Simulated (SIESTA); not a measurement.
# Energy of HfN along an even scaling of the cell

System: HfN (2 atoms in the cell).
Method: Kohn-Sham DFT of a periodic cell, LDA, PseudoDojo 0.4 standard, converted to PSML, no spin polarisation (SIESTA 5.4.2).

The 7 runs differ only in the geometry, by an even scaling of the cell at fixed fractional positions. The structure derives from a Materials Project entry.

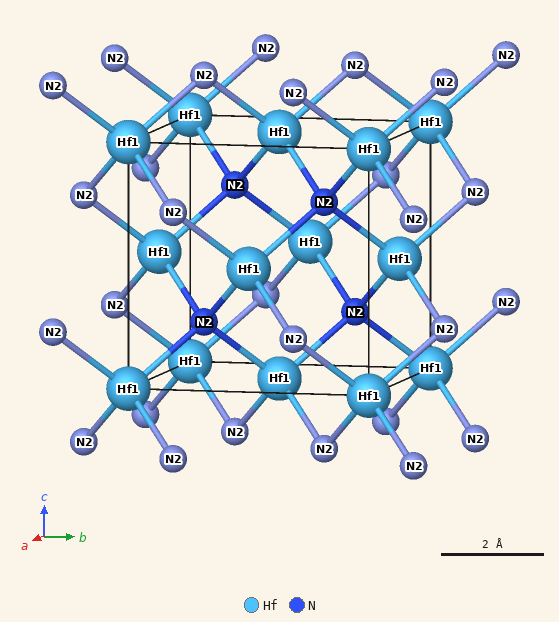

Figure 1. The structure of run 4 (ball-and-stick view of the cell 4 times as large as that of the calculation, set on its symmetry axes, seen slightly off an axis; neighbours outside the cell are drawn fainter; atoms are numbered from 1 in the order of the input). An atom can appear more than once, as a periodic image.

### Input of run 4
```
SystemName                      HfN
SystemLabel                     HfN
NumberOfSpecies                 2
NumberOfAtoms                   2
%block ChemicalSpeciesLabel
  1  72 Hf
  2   7 N
%endblock ChemicalSpeciesLabel

LatticeConstant                 1.0 Ang
%block LatticeVectors
     0.0000000000     2.4548220000     2.4548220000
     2.4548220000     0.0000000000     2.4548220000
     2.4548220000     2.4548220000     0.0000000000
%endblock LatticeVectors
AtomicCoordinatesFormat         Fractional
%block AtomicCoordinatesAndAtomicSpecies
     0.0000000000     0.0000000000     0.0000000000  1  Hf
     0.2500000000     0.2500000000     0.2500000000  2  N
%endblock AtomicCoordinatesAndAtomicSpecies

%block kgrid.MonkhorstPack
    9   0   0  0.0
    0   9   0  0.0
    0   0   9  0.0
%endblock kgrid.MonkhorstPack
XC.Functional                   LDA
XC.Authors                      PW92
PAO.BasisSize                   DZP
PAO.EnergyShift                 0.003 Ry
Mesh.Cutoff                     800 Ry
OccupationFunction              FD
ElectronicTemperature           0.05 eV
MaxSCFIterations                120
SCF.MustConverge                false
SCF.Mixer.Method                Pulay
SCF.Mixer.Weight                0.25
SCF.Mixer.History               8
SCF.DM.Tolerance                5.0e-05
SCF.H.Tolerance                 1.0e-03 eV
WriteForces                     true
Charge.Mulliken                 end
BandLinesScale                  ReciprocalLatticeVectors
%block BandLines
    1    0.000000   0.000000   0.000000  \Gamma
   12    0.500000   0.000000   0.500000  X
    6    0.500000   0.250000   0.750000  W
    4    0.375000   0.375000   0.750000  K
   13    0.000000   0.000000   0.000000  \Gamma
   11    0.500000   0.500000   0.500000  L
    8    0.625000   0.250000   0.625000  U
    4    0.500000   0.250000   0.750000  W
    9    0.500000   0.500000   0.500000  L
    8    0.375000   0.375000   0.750000  K
    1    0.625000   0.250000   0.625000  U
    4    0.500000   0.000000   0.500000  X
%endblock BandLines
%block PAO.Basis
  Hf 5
  n=5 0 2
    3.241 0.000
  n=6 0 2
    8.098 0.000
  n=5 1 2
    3.929 0.000
  n=6 1 1
    8.098
  n=5 2 2
    7.811 0.000
%endblock PAO.Basis
```

Command:
```bash
siesta < HfN.fdf > HfN.out 2>&1
```

Lattice vectors (Å) and fractional positions of run 4:
```
   0.000000    2.454822    2.454822
   2.454822    0.000000    2.454822
   2.454822    2.454822    0.000000
Hf  0.000000  0.000000  0.000000
N   0.250000  0.250000  0.250000
```

Run 6 has the same physical settings and fractional positions; its lattice vectors (Å) are:
```
   0.000000    2.487126    2.487126
   2.487126    0.000000    2.487126
   2.487126    2.487126    0.000000
```

### Results, with one run withheld

| run | volume per atom (Å³) | free energy per atom, from the lowest run given (meV) | pressure (GPa) |
| --- | --- | --- | --- |
| 1 | 13.906 | 3.94 | 4.55 |
| 2 | 14.201 | 0.00 | −0.18 |
| 3 | 14.497 | 4.46 | −4.54 |
| 4 | 14.793 | 16.56 | −8.42 |
| 5 | 15.089 | 35.36 | −11.88 |
| 6 | 15.385 | ? | ? |
| 7 | 15.681 | 90.37 | −17.70 |

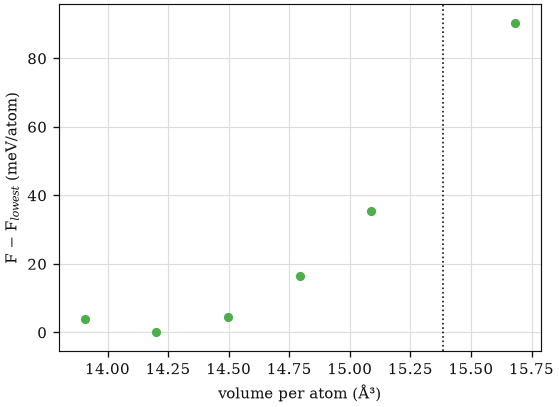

Figure 2. Free energy per atom of the runs given; the dotted line marks run 6.

Estimate the energy of run 6 from the others.

A cubic polynomial in V^(−2/3) (the Birch–Murnaghan form), fitted to the 6 runs given, misses them by at most 0.02 meV per atom. With x = V^(−2/3) − 0.16683 Å⁻², it reads F = 10.902 − 5718.4 x + 7.4358e+05 x² + 1.1591e+06 x³ (meV per atom). At run 6 it gives 60.19 meV per atom, and the run itself gives 60.17. The slope of the fit gives a pressure −dF/dV of −14.94 GPa there, and the run prints −14.92 GPa. The fit has its minimum at 14.186 Å³ per atom, where V d²F/dV² gives 221 GPa: the bulk modulus at this level, since symmetry fixes the shape and the positions.

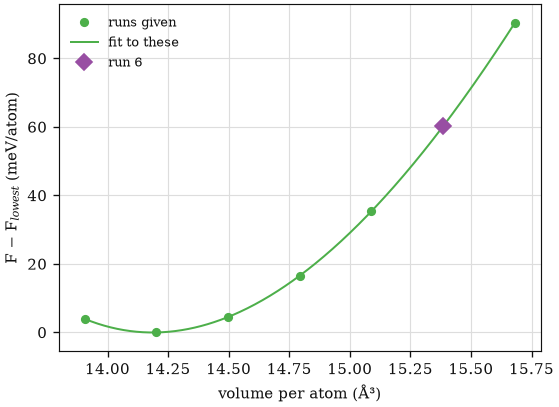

Figure 3. The fit and the withheld run.

### Some lines of the output (run 6)
```
[...]
outcell: Cell volume (Ang**3)        :     30.7697
stepf: Fermi-Dirac step function
siesta: Etot    =     -1814.085318
siesta: FreeEng =     -1814.094640
        iscf     Eharris(eV)        E_KS(eV)     FreeEng(eV)     dDmax    Ef(eV) dHmax(eV)
siesta: E_KS(eV) =            -1820.5094
siesta: E_KS - E_eggbox =     -1820.5094
siesta: Etot    =     -1820.509394
siesta: FreeEng =     -1820.514320
siesta:         Fermi =      -4.214946
siesta: Cell volume =         30.769707 Ang**3
    Orbital volume contribution        =           1.917281 eV
```

Notes: Points of doubt noted for this run: mulliken charges of long orbitals. Spin–orbit coupling is left out, which matters for Hf. The cell holds an odd number of electrons but the run has no spin polarisation, so a band is left half filled. With a small basis of atomic orbitals these values can differ much from converged plane-wave results.

Wall times with 2 atoms in the input: LDA single point (6 runs), 37 to 38 s each on one thread of Intel Xeon 6975P-C (Granite Rapids); LDA band structure, 50 s on one thread of Arm Neoverse V1. The times give a sense of scale, and aren't a controlled comparison. The hosts were shared with other jobs, which can slow a run.
